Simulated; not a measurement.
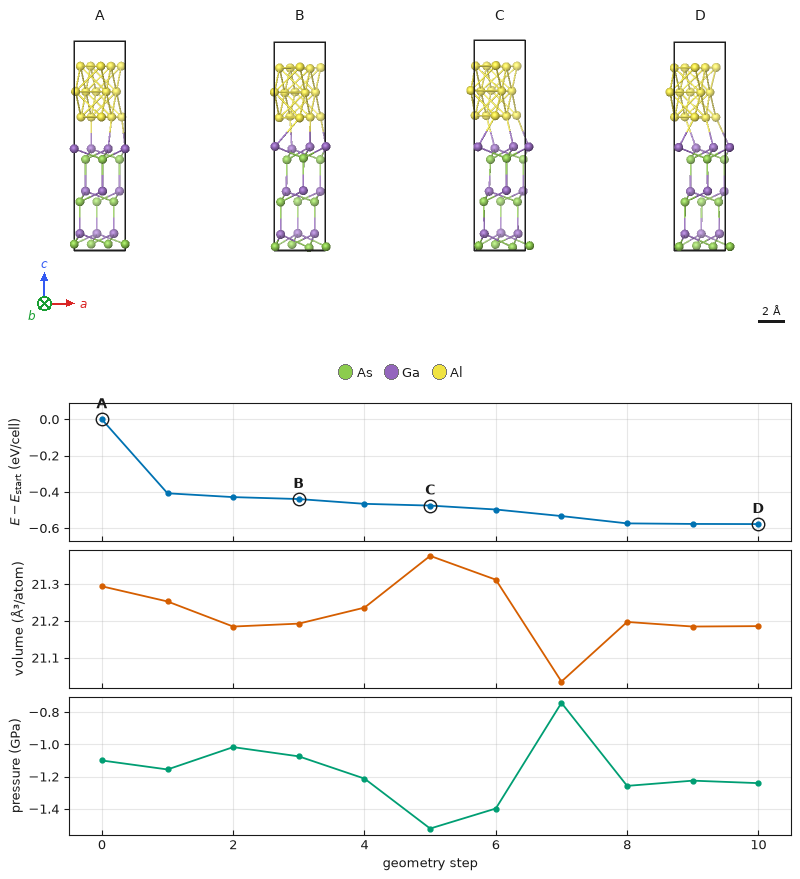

Frames of a relaxation of an interface cell of composition Al5Ga3As3, marked on the history of the run. The picture is a ball-and-stick view of the cell of the calculation, seen along the b axis.

Case: film shifted by (0, 0) in the plane.

Theory: DFT PBE, scalar-relativistic, plane waves, PAW. Settings: plane-wave cutoff 420 eV; k-point mesh 9 × 4 × 2; occupations gaussian; smearing width 0.1 eV; no spin polarisation; cell relaxed at fixed a, b, gamma, alpha, beta; force threshold 0.02 eV/Å; at most 70 steps.

**What happens along the run?**

The run was cut off at its time limit before it had confirmed the relaxation, so the last structure need not be the relaxed one. After 10 geometry steps the energy has fallen by 0.577 eV per cell of the calculation. Largest force component: 0.82 eV/Å at the start, 0.02 eV/Å at the end. The pressure goes from −1.10 to −1.24 GPa. An Al atom moves most relative to the cell: 0.54 Å along −a. Largest moves by element: Al 0.54 Å, Ga 0.46 Å, As 0.45 Å. Cell: a unchanged at 4.063 Å, b unchanged at 10.749 Å, c 16.387 → 16.304 Å (−0.5 %). Volume −0.5 %. Some distances before and after: Al–As 3.262 → 2.644 Å, Al–Ga 3.290 → 2.706 Å, Al–As 3.230 → 2.660 Å, Al–Ga 3.290 → 2.730 Å. Bond angles that change, for instance: Ga–As–Al 121.9° → 142.8°, Ga–As–Al 109.3° → 130.2°, As–Ga–Al 109.5° → 127.6°. From step 0 to 3: an As atom moves most (0.29 Å), volume −0.5 %, energy −0.439 eV per cell of the calculation. From step 3 to 5: Al atoms move most (0.38 Å), volume +0.9 %, energy −36.0 meV per cell of the calculation. From step 5 to 10: an Al atom moves most (0.16 Å), volume −0.9 %, energy −0.102 eV per cell of the calculation.

Timing: the PBE cell relaxation behind this (33 atoms in its input) was stopped at its time limit after 63 min of wall time on 4 threads of Intel Xeon at 2.5 GHz (Skylake/Cascade Lake), with a peak memory of 5.1 GiB. The command was `dft run input.yaml --threads 4 --pin off --max-ram 10240MiB --backend cpu --events-out ev --progress --plain --runs-dir out`. The host was shared, and the program was a development build.
